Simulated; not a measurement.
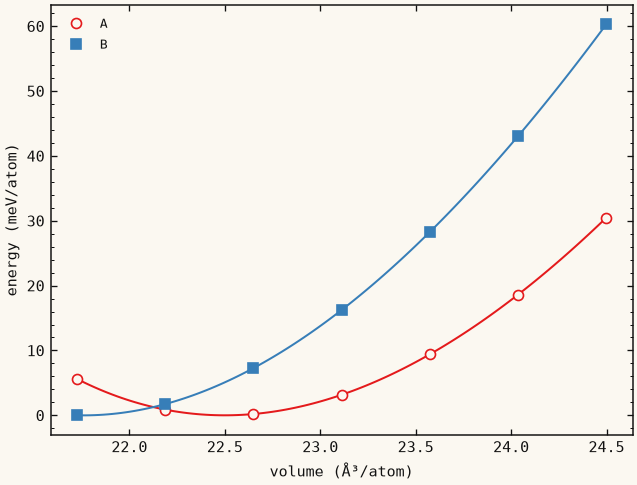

The figure compares two calculations of the energy against volume, each curve from its own zero. The first is for NaGdS₂, space group R-3m (No. 166).

The cell holds 4 atoms.

Method: plane-wave DFT, collinear spins; energies at scaled volumes of the given cell, shape and fractions fixed, counted from the fit's minimum, third-order Birch-Murnaghan fit. Level: PBEsol, collinear spin.

| setting | value |
| --- | --- |
| k mesh | 8×8×8 |
| occupations | Fermi–Dirac |
| smearing width | 0.05 eV |
| potentials | built-in PAW |
| wave cutoff | 420 eV |
| density cutoff | 1680 eV |

In the second, the level changes from PBEsol to LDA.

> Which of A and B is the second calculation, and what did the change do?

B. The equilibrium volume falls from 22.50 to 21.76 Å³/atom (−3.3 %) and the bulk modulus rises from 63.6 to 68.9 GPa (+8.3 %).

For PBEsol, limits of the calculation: the atomic fractions, and in a volume scan the shape, are frozen while scaling, which makes layered, chain and framework solids too stiff.

For LDA, limits of the calculation: the fit and the printed pressures may not fully agree, or the minimum may lie near the end of the range; the atomic fractions, and in a volume scan the shape, are frozen while scaling, which makes layered, chain and framework solids too stiff.

V0 and the bulk modulus come from third-order Birch–Murnaghan fits.

Wall times with 4 atoms in the input: PBEsol single point (7 runs), 26 to 33 s each; LDA single point (7 runs), 27 to 39 s each; PBEsol equation of state, 3.3 min; LDA equation of state, 3.7 min. They ran on 2 threads of Intel Xeon at 2.5 GHz (Skylake/Cascade Lake). This isn't a like-for-like benchmark. The hosts were shared, so the times are rough. The program was a development build.
